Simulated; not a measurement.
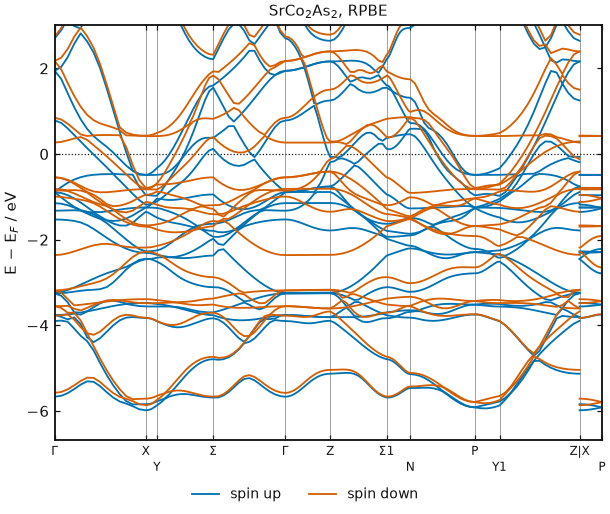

What does this figure show?

Band structure of SrCo$_{2}$As$_{2}$, space group I4/mmm (No. 139), 5 atoms in the primitive cell (a = 3.982 Å, c = 11.449 Å (tetragonal axes)). RPBE, built-in PAW, collinear spin, ferromagnetic start, no spin-orbit coupling, 9×9×9 k mesh, 420 eV cutoff, Fermi-Dirac smearing of 0.05 eV. Energies are counted from the Fermi level.

A metal: bands cross the Fermi level along this path. At Z the nearest levels lie 0.07 eV below and 0.27 eV above the Fermi level.

The run ends ferromagnetic, with 1.15 μB a cell. Spin-orbit coupling is left out, which matters for As. The magnetic state is the one that this start led to; another may lie lower. The PAW data sets were made with another functional. The k mesh is thin for a metal, so its Fermi level is uncertain. The cell is at 5 GPa in this functional. The cell is a database's computed one. Bands are joined in order of energy, so crossings between the computed points show as kinks or gaps. In reduced coordinates of the cell that was run, X is (−0.5, 0.5, 0), Y is (−0.5, 0.5, −0.06), Σ is (−0.28, 0.28, −0.28), Z is (0.5, 0.5, −0.5), Σ1 is (0.28, 0.72, −0.72), N is (0, 0.5, −0.5), P is (−0.25, 0.75, −0.25) and Y1 is (0.06, 0.94, −0.5).

The RPBE band structure behind this (5 atoms in its input) took 52 s (wall time) on 2 threads of Intel Xeon 6975P-C (Granite Rapids), with a peak memory of 0.85 GiB. Command: `dft run input.yaml --threads 2 --pin off --max-ram 5632MiB --backend cpu --events-out ev --progress --plain --runs-dir out`. The host was shared with other jobs. The program was a development build.
